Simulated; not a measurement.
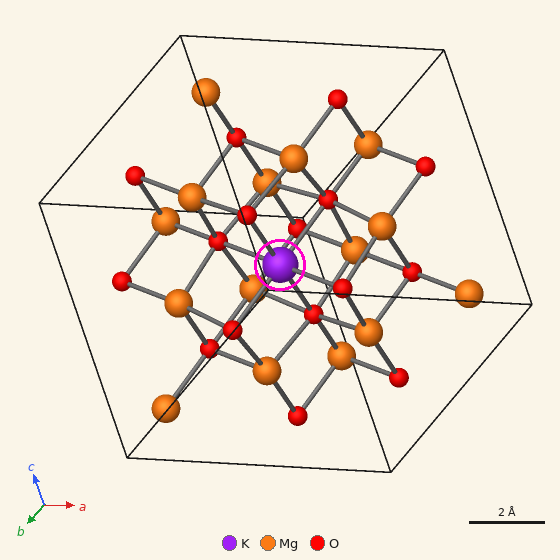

We look at a ball-and-stick model of the crystal from a general direction. The wireframe shows the supercell. The host is MgO, in a cell of 32 sites, and the cell carries a charge of -1. A ring marks the defect's site.

Q: What defect is present?

A: Potassium on a magnesium site (a substitutional impurity). It is bonded to six O in an octahedral arrangement at about 2.3 Å.

The atoms were relaxed in the host's cell with the program, DFT PBEsol, scalar-relativistic, plane waves, PAW.

The PBEsol relaxation behind this (32 atoms in its input) took 4.9 s of wall time on 8 threads of Arm Neoverse V1, with a peak memory of 0.77 GiB. The machine was shared with other jobs. The program was a development build.
